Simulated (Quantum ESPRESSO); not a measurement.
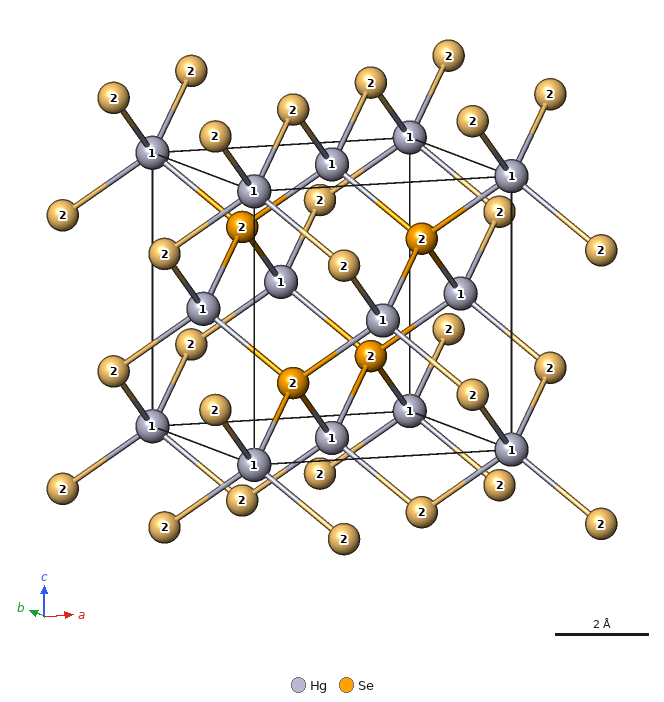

Fig. 1: The structure as given in the input (ball-and-stick view of the cell 4 times as large as that of the calculation, set on its symmetry axes, seen slightly off an axis; neighbours outside the cell are drawn fainter; atoms are numbered from 1 in the order of the input). Near neighbours in the crystal (not all of them lie inside the picture): Hg has 4 Se at 2.60 Å; Se has 4 Hg at 2.60 Å.

## Run report: HgSe, density-of-states run (part 1 of 2)

System: HgSe (F-43m, 2 atoms in the cell).
Method: Kohn-Sham DFT of a periodic cell, BLYP, spin-orbit coupling, PseudoDojo 0.4 FR PBE standard, no spin polarisation (Quantum ESPRESSO 7.5).

The structure derives from an entry of the Crystallography Open Database. The geometry was changed: volume scaled by 0.96.

### The input
```
&CONTROL
  calculation = 'scf'
  prefix = 'pwscf'
  outdir = './tmp'
  pseudo_dir = './pseudo'
  tprnfor = .true.
  tstress = .true.
  disk_io = 'low'
/
&SYSTEM
  ibrav = 0
  nat = 2
  ntyp = 2
  ecutwfc = 86
  nbnd = 52
  input_dft = 'blyp'
  occupations = 'fixed'
  noncolin = .true.
  lspinorb = .true.
/
&ELECTRONS
  conv_thr = 4d-10
  electron_maxstep = 120
  mixing_beta = 0.5
/
ATOMIC_SPECIES
Hg   200.5920 Hg.upf
Se    78.9710 Se.upf
CELL_PARAMETERS angstrom
   0.0000000000    2.9979273976    2.9979273976
   2.9979273976    0.0000000000    2.9979273976
   2.9979273976    2.9979273976    0.0000000000
ATOMIC_POSITIONS crystal
Hg     0.0000000000    0.0000000000    0.0000000000
Se     0.7500000000    0.7500000000    0.7500000000
K_POINTS automatic
6 6 6 0 0 0
```

### File nscf.in
```
&CONTROL
  calculation = 'nscf'
  prefix = 'pwscf'
  outdir = './tmp'
  pseudo_dir = './pseudo'
  disk_io = 'low'
/
&SYSTEM
  ibrav = 0
  nat = 2
  ntyp = 2
  ecutwfc = 86
  nbnd = 52
  input_dft = 'blyp'
  occupations = 'tetrahedra_opt'
  noncolin = .true.
  lspinorb = .true.
/
&ELECTRONS
  conv_thr = 1d-08
  electron_maxstep = 120
  mixing_beta = 0.5
/
ATOMIC_SPECIES
Hg   200.5920 Hg.upf
Se    78.9710 Se.upf
CELL_PARAMETERS angstrom
   0.0000000000    2.9979273976    2.9979273976
   2.9979273976    0.0000000000    2.9979273976
   2.9979273976    2.9979273976    0.0000000000
ATOMIC_POSITIONS crystal
Hg     0.0000000000    0.0000000000    0.0000000000
Se     0.7500000000    0.7500000000    0.7500000000
K_POINTS automatic
9 9 9 0 0 0
```

### File dos.in
```
&DOS
  prefix = 'pwscf'
  outdir = './tmp'
  fildos = 'dos.dat'
  Emin = -5
  Emax = 20
  DeltaE = 0.05
/
```

Machine: 1 thread of Arm Neoverse V2, 24 GiB of memory available, shared host.

Command:
```bash
OMP_NUM_THREADS=1 pw.x -in pw.in > pw.out
OMP_NUM_THREADS=1 pw.x -in nscf.in > nscf.out
OMP_NUM_THREADS=1 dos.x -in dos.in > dos.out
```

### Output
```
This program is part of the open-source Quantum ESPRESSO suite
     for quantum simulation of materials; please cite
         "P. Giannozzi et al., J. Phys.:Condens. Matter 21 395502 (2009);
         "P. Giannozzi et al., J. Phys.:Condens. Matter 29 465901 (2017);
         "P. Giannozzi et al., J. Chem. Phys. 152 154105 (2020);
          URL
     in publications or presentations arising from this work. More details at

     IMPORTANT: XC functional enforced from input :
     Exchange-correlation= BLYP
                           (   1   3   1   3   0   0   0)
     Any further DFT definition will be discarded
     Please, verify this is what you really want

     Message from routine setup:
     using ibrav=0 with symmetry is DISCOURAGED, use correct ibrav instead

     G-vector sticks info
     --------------------
     sticks:   dense  smooth     PW     G-vecs:    dense   smooth      PW
     Sum        1519    1519    433                39189    39189    5985

     Using Slab Decomposition

     bravais-lattice index     =            0
     lattice parameter (alat)  =       8.0119  a.u.
     unit-cell volume          =     363.6553 (a.u.)^3
     number of atoms/cell      =            2
     number of atomic types    =            2
     number of electrons       =        36.00
     number of Kohn-Sham states=           52
     kinetic-energy cutoff     =      86.0000  Ry
     charge density cutoff     =     344.0000  Ry
     scf convergence threshold =      4.0E-10
     mixing beta               =       0.5000
     number of iterations used =            8  plain     mixing
     Exchange-correlation= BLYP
                           (   1   3   1   3   0   0   0)
     Non magnetic calculation with spin-orbit

     celldm(1)=   8.011890  celldm(2)=   0.000000  celldm(3)=   0.000000
     celldm(4)=   0.000000  celldm(5)=   0.000000  celldm(6)=   0.000000

     crystal axes: (cart. coord. in units of alat)
               a(1) = (   0.000000   0.707107   0.707107 )
               a(2) = (   0.707107   0.000000   0.707107 )
               a(3) = (   0.707107   0.707107   0.000000 )

     reciprocal axes: (cart. coord. in units 2 pi/alat)
               b(1) = ( -0.707107  0.707107  0.707107 )
               b(2) = (  0.707107 -0.707107  0.707107 )
               b(3) = (  0.707107  0.707107 -0.707107 )

     PseudoPot. # 1 for Hg read from file:
     Hg.upf
     Pseudo is Norm-conserving + core correction, Zval = 20.0
     Generated using ONCVPSP code by D. R. Hamann
     Using radial grid of 1246 points, 12 beta functions with:
                l(1) =   0
                l(2) =   0
                l(3) =   1
                l(4) =   1
                l(5) =   1
                l(6) =   1
                l(7) =   2
                l(8) =   2
                l(9) =   2
               l(10) =   2
               l(11) =   3
               l(12) =   3

     PseudoPot. # 2 for Se read from file:
     Se.upf
     Pseudo is Norm-conserving + core correction, Zval = 16.0
     Generated using ONCVPSP code by D. R. Hamann
     Using radial grid of 1214 points, 10 beta functions with:
                l(1) =   0
                l(2) =   0
                l(3) =   1
                l(4) =   1
                l(5) =   1
                l(6) =   1
                l(7) =   2
                l(8) =   2
                l(9) =   2
               l(10) =   2

     atomic species   valence    mass     pseudopotential
     Hg               20.00   200.59200     Hg( 1.00)
     Se               16.00    78.97100     Se( 1.00)

     24 Sym. Ops. (no inversion) found

   Cartesian axes

     site n.     atom                  positions (alat units)
         1        Hg     tau(   1) = (   0.0000000   0.0000000   0.0000000  )
         2        Se     tau(   2) = (   1.0606602   1.0606602   1.0606602  )

     number of k points=    16
                       cart. coord. in units 2pi/alat
        k(    1) = (   0.0000000   0.0000000   0.0000000), wk =   0.0046296
        k(    2) = (   0.1178511   0.1178511  -0.1178511), wk =   0.0370370
        k(    3) = (   0.2357023   0.2357023  -0.2357023), wk =   0.0370370
        k(    4) = (  -0.3535534  -0.3535534   0.3535534), wk =   0.0185185
        k(    5) = (   0.2357023   0.0000000  -0.0000000), wk =   0.0277778
        k(    6) = (   0.3535534   0.1178511  -0.1178511), wk =   0.1111111
        k(    7) = (  -0.2357023  -0.4714045   0.4714045), wk =   0.1111111
        k(    8) = (  -0.1178511  -0.3535534   0.3535534), wk =   0.1111111
        k(    9) = (   0.0000000  -0.2357023   0.2357023), wk =   0.0555556
        k(   10) = (   0.4714045   0.0000000  -0.0000000), wk =   0.0277778
        k(   11) = (  -0.1178511  -0.5892557   0.5892557), wk =   0.1111111
        k(   12) = (  -0.0000000  -0.4714045   0.4714045), wk =   0.0555556
        k(   13) = (  -0.7071068   0.0000000   0.0000000), wk =   0.0138889
        k(   14) = (  -0.2357023  -0.4714045   0.7071068), wk =   0.1111111
        k(   15) = (  -0.1178511  -0.3535534   0.5892557), wk =   0.1111111
        k(   16) = (  -0.7071068   0.2357023   0.0000000), wk =   0.0555556

     Dense  grid:    39189 G-vectors     FFT dimensions: (  48,  48,  48)

     Initial potential from superposition of free atoms

     starting charge      35.9999, renormalised to      36.0000
     Starting wfcs are   38 randomized atomic wfcs +   14 random wfcs

     Self-consistent Calculation

     iteration #  1     ecut=    86.00 Ry     beta= 0.50
     Davidson diagonalization with overlap
     ethr =  1.00E-02,  avg # of iterations =  6.1

     Threshold (ethr) on eigenvalues was too large:
     Diagonalizing with lowered threshold

     Davidson diagonalization with overlap
     ethr =  2.32E-04,  avg # of iterations =  4.2

     total energy              =    -575.46512756 Ry
     estimated scf accuracy    <       0.08363981 Ry

     iteration #  2     ecut=    86.00 Ry     beta= 0.50
     Davidson diagonalization with overlap
     ethr =  2.32E-04,  avg # of iterations =  2.3

     total energy              =    -575.48879068 Ry
     estimated scf accuracy    <       0.01020406 Ry

     iteration #  3     ecut=    86.00 Ry     beta= 0.50
     Davidson diagonalization with overlap
     ethr =  2.83E-05,  avg # of iterations =  4.8

     total energy              =    -575.49069006 Ry
     estimated scf accuracy    <       0.00058522 Ry

     iteration #  4     ecut=    86.00 Ry     beta= 0.50
     Davidson diagonalization with overlap
     ethr =  1.63E-06,  avg # of iterations =  6.0

     total energy              =    -575.49074095 Ry
     estimated scf accuracy    <       0.00002737 Ry

     iteration #  5     ecut=    86.00 Ry     beta= 0.50
     Davidson diagonalization with overlap
     ethr =  7.60E-08,  avg # of iterations =  1.8

     total energy              =    -575.49074283 Ry
     estimated scf accuracy    <       0.00000243 Ry

     iteration #  6     ecut=    86.00 Ry     beta= 0.50
     Davidson diagonalization with overlap
     ethr =  6.75E-09,  avg # of iterations =  2.0

     total energy              =    -575.49074309 Ry
     estimated scf accuracy    <       0.00000003 Ry

     iteration #  7     ecut=    86.00 Ry     beta= 0.50
     Davidson diagonalization with overlap
     ethr =  8.92E-11,  avg # of iterations =  2.7

     total energy              =    -575.49074310 Ry
     estimated scf accuracy    <          3.5E-09 Ry

     iteration #  8     ecut=    86.00 Ry     beta= 0.50
     Davidson diagonalization with overlap
     ethr =  9.77E-12,  avg # of iterations =  2.4

     End of self-consistent calculation

          k = 0.0000 0.0000 0.0000 (  4909 PWs)   bands (ev):

  -104.3368-104.3368 -66.2808 -66.2808 -48.0027 -48.0027 -48.0027 -48.0027
   -37.7241 -37.7241 -37.7241 -37.7241 -36.8347 -36.8347 -36.8308 -36.8308
   -36.8308 -36.8308  -3.6162  -3.6162   2.0916   2.0916   2.0916   2.0916
     3.3296   3.3296   4.0278   4.0278   4.0278   4.0278   9.2718   9.2718
    10.0611  10.0611  10.2978  10.2978  10.2978  10.2978  14.6570  14.6570
    16.1431  16.1431  16.1431  16.1431  19.0126  19.0126  21.8052  21.8052
    21.8052  21.8052  22.1670  22.1670

          k = 0.1179 0.1179-0.1179 (  4894 PWs)   bands (ev):

  -104.3368-104.3368 -66.2809 -66.2809 -48.0028 -48.0028 -48.0027 -48.0027
   -37.7241 -37.7241 -37.7241 -37.7240 -36.8347 -36.8347 -36.8309 -36.8309
   -36.8309 -36.8308  -3.4947  -3.4947   2.0743   2.1446   2.1662   2.1662
     3.3824   3.3824   3.9873   3.9873   4.0056   4.1414   7.8885   7.8885
     9.8293   9.8293   9.9542  10.0799  11.0232  11.0232  14.9470  14.9470
    15.9181  15.9181  16.4881  16.4961  20.2120  20.2120  20.5600  20.6832
    20.6832  20.7685  21.9696  21.9696

          k = 0.2357 0.2357-0.2357 (  4879 PWs)   bands (ev):

  -104.3368-104.3368 -66.2809 -66.2809 -48.0032 -48.0032 -48.0028 -48.0028
   -37.7242 -37.7242 -37.7241 -37.7240 -36.8346 -36.8346 -36.8309 -36.8309
   -36.8309 -36.8308  -3.2408  -3.2408   2.1019   2.1724   2.4270   2.4270
     3.5336   3.5336   3.9703   3.9703   4.1155   4.2591   5.9685   5.9685
     9.3008   9.3008   9.4405   9.5659  11.3233  11.3233  15.8731  15.8731
    16.4802  16.4802  16.7996  16.8097  19.6834  19.6834  20.8649  20.8649
    20.9218  21.0926  24.6934  24.6934

          k =-0.3536-0.3536 0.3536 (  4910 PWs)   bands (ev):
```

Run time: the Quantum ESPRESSO run behind this (2 atoms in its input) took 4.8 min on one thread of Arm Neoverse V2. The machine was shared with other jobs.
